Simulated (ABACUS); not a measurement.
**A series of single points on Rh**

System: Rh (1 atom in the cell).
Method: Kohn-Sham DFT of a periodic cell, PBE, PseudoDojo NC SR 0.4.1 PBE standard, no spin polarisation (ABACUS 3.10.1).

The 7 runs differ only in the geometry, by an even scaling of the cell at fixed fractional positions. The structure derives from an entry of the Crystallography Open Database.

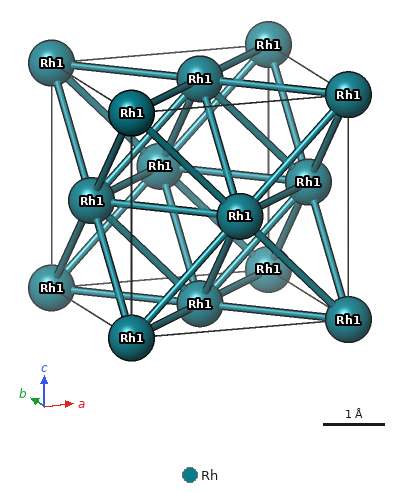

Figure 1. The structure of run 4 (ball-and-stick view of the cell 4 times as large as that of the calculation, set on its symmetry axes, seen slightly off an axis; atoms are numbered from 1 in the order of the input).

## Input of run 4
```
INPUT_PARAMETERS
suffix              Rh
calculation         scf
basis_type          lcao
pseudo_dir          ./
orbital_dir         ./
symmetry            1
dft_functional      pbe
ecutwfc             100
pseudo_rcut         10
nspin               1
nbands              13
ks_solver           genelpa
smearing_method     fd
smearing_sigma      0.00367493
scf_thr             1e-07
scf_nmax            100
mixing_type         broyden
mixing_beta         0.7
cal_force           1
cal_stress          1
out_mul             1
```

## File STRU of run 4
```
ATOMIC_SPECIES
Rh 102.9055 Rh.upf

NUMERICAL_ORBITAL
Rh_confined-atom_7au_3s2p2d1f.orb

LATTICE_CONSTANT
1.8897261246

LATTICE_VECTORS
0.0000000000 1.8978500000 1.8978500000
1.8978500000 0.0000000000 1.8978500000
1.8978500000 1.8978500000 0.0000000000

ATOMIC_POSITIONS
Direct

Rh
0.0
1
0.0000000000 0.0000000000 0.0000000000 1 1 1
```

## File KPT of run 4
```
K_POINTS
0
Gamma
12 12 12 0 0 0
```

Command:
```bash
OMP_NUM_THREADS=1 mpirun -np 4 abacus > log
```

Lattice vectors (Å) and fractional positions of run 4:
```
   0.000000    1.897850    1.897850
   1.897850    0.000000    1.897850
   1.897850    1.897850    0.000000
Rh  0.000000  0.000000  0.000000
```

Run 2 differs from it as follows:
```diff
-0.0000000000 1.8978500000 1.8978500000
-1.8978500000 0.0000000000 1.8978500000
-1.8978500000 1.8978500000 0.0000000000
+0.0000000000 1.8722002341 1.8722002341
+1.8722002341 0.0000000000 1.8722002341
+1.8722002341 1.8722002341 0.0000000000
```

## Results, with one run withheld

| run | volume per atom (Å³) | free energy per atom, from the lowest run given (meV) | pressure (GPa) |
| --- | --- | --- | --- |
| 1 | 12.851 | 110.41 | 30.66 |
| 2 | 13.125 | ? | ? |
| 3 | 13.398 | 32.98 | 15.43 |
| 4 | 13.671 | 12.03 | 9.07 |
| 5 | 13.945 | 1.38 | 3.44 |
| 6 | 14.218 | 0.00 | −1.55 |
| 7 | 14.492 | 6.37 | −5.97 |

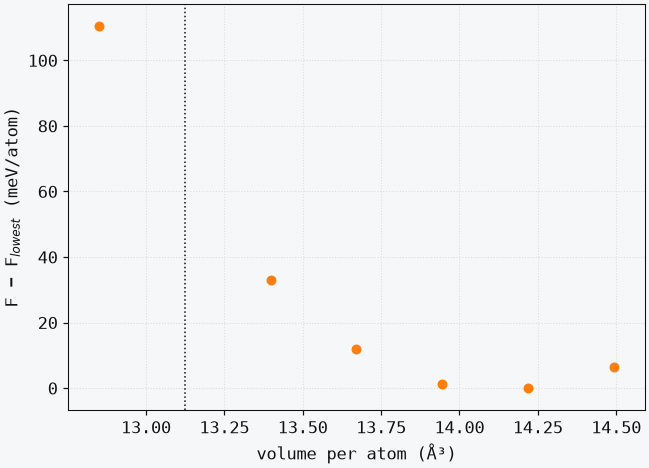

Figure 2. Free energy per atom of the runs given; the dotted line marks run 2.

What should run 2 give?

A cubic polynomial in V^(−2/3) (the Birch–Murnaghan form), fitted to the 6 runs given, misses them by at most 0.12 meV per atom. With x = V^(−2/3) − 0.17428 Å⁻², it reads F = 8.2874 + 5561.3 x + 8.8412e+05 x² + 2.5684e+06 x³ (meV per atom). At run 2 it gives 65.14 meV per atom, and the run itself gives 65.13. The slope of the fit gives a pressure −dF/dV of 22.54 GPa there, and the run prints 22.58 GPa. The fit has its minimum at 14.131 Å³ per atom, where V d²F/dV² gives 254 GPa: the bulk modulus at this level, since symmetry fixes the shape and the positions.

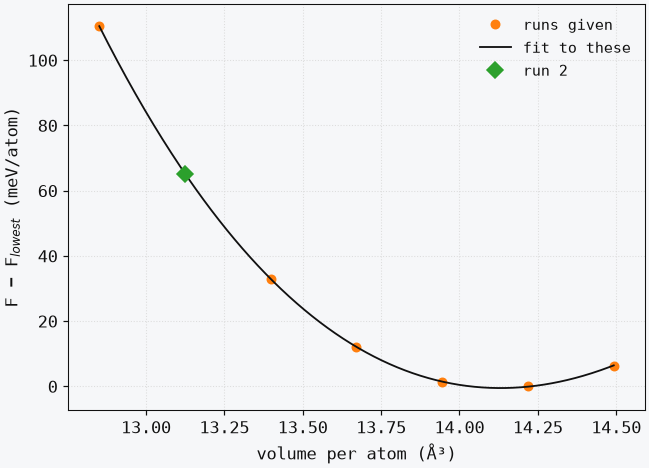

Figure 3. The fit and the withheld run.

## Some lines of the output (run 2)
```
[...]
                             Volume (A^3) = 13.1246
 E_Fermi        1.8550149841         25.2387736586
 E_Fermi        1.7308831208         23.5498730150
 E_Fermi        1.7718948361         24.1078660279
 E_Fermi        1.7680430582         24.0554599009
 E_Fermi        1.7685814523         24.0627851286
 E_Fermi        1.7684680565         24.0612422990
 E_Fermi        1.7684821553         24.0614341241
 E_KS(sigma->0) -234.5671740410      -3191.4501307146
 E_Fermi        1.7684822741         24.0614357393
 final etot is -3191.4540036 eV
 EFERMI = 24.061435739 eV
 TOTAL-PRESSURE: 225.847892 KBAR
 !FINAL_ETOT_IS -3191.4540035541476755 eV
```

Notes: Points of doubt noted for this run: home made orbitals.

Wall times: PBE equation of state (6 runs), 2.6 to 3.2 s each; PBE single point, 3.3 s. They ran on 4 MPI ranks of AMD EPYC 9R45 (Zen 5). Each time covers all that its run computed. The hosts were shared with other jobs, which can slow a run.
